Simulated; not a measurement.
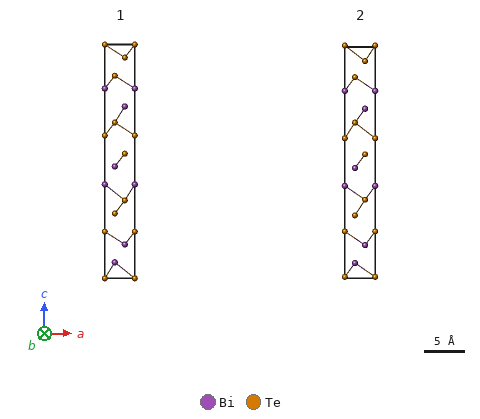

Two geometries of a crystal of Bi2Te3 (set up in R3m) (coarse preliminary run), drawn at one scale. One is the start of a relaxation, the other its converged end. Style: ball-and-stick. Shown: the conventional cell (3 times the calculation's cell), along the b axis. Lengths and directions refer to the drawn axes.

Theory: DFT PBE, scalar-relativistic, plane waves, PAW. Settings: plane-wave cutoff 420 eV; k-point mesh 6 × 6 × 6; occupations gaussian; smearing width 0.1 eV; no spin polarisation; cell and atoms relaxed; force threshold 0.05 eV/Å; at most 80 steps.

> Which one is relaxed?

Structure 2 is the relaxed one. A Te atom moves most relative to the cell: 0.19 Å along +c. Largest moves by element: Te 0.19 Å, Bi 0.06 Å. The volume changes by +1.6 %, with a = b 4.417 → 4.476 Å (+1.3 %), c 29.840 → 29.529 Å (−1.0 %). Among the contacts that change: Te–Te 3.043 → 3.263 Å, Bi–Te 3.271 → 3.134 Å, Bi–Te 3.027 → 3.124 Å. Among the angles between lasting bonds that change: Te–Te–Te 93.0° → 86.6°, Te–Bi–Te 84.9° → 91.1°, Bi–Te–Bi 84.9° → 91.1°. The space group stays R3m (No. 160). The energy falls by 49.6 meV per atom in 4 accepted moves (5 points after the start). Largest force component: 1.2 eV/Å at the start, 0.04 eV/Å at the end. The pressure goes from 1.67 to 0.07 GPa. The SCF was repeated once at an unchanged geometry on a basis and grid sized afresh for the cell, which shifted the energy by 0.1 meV per atom at most.
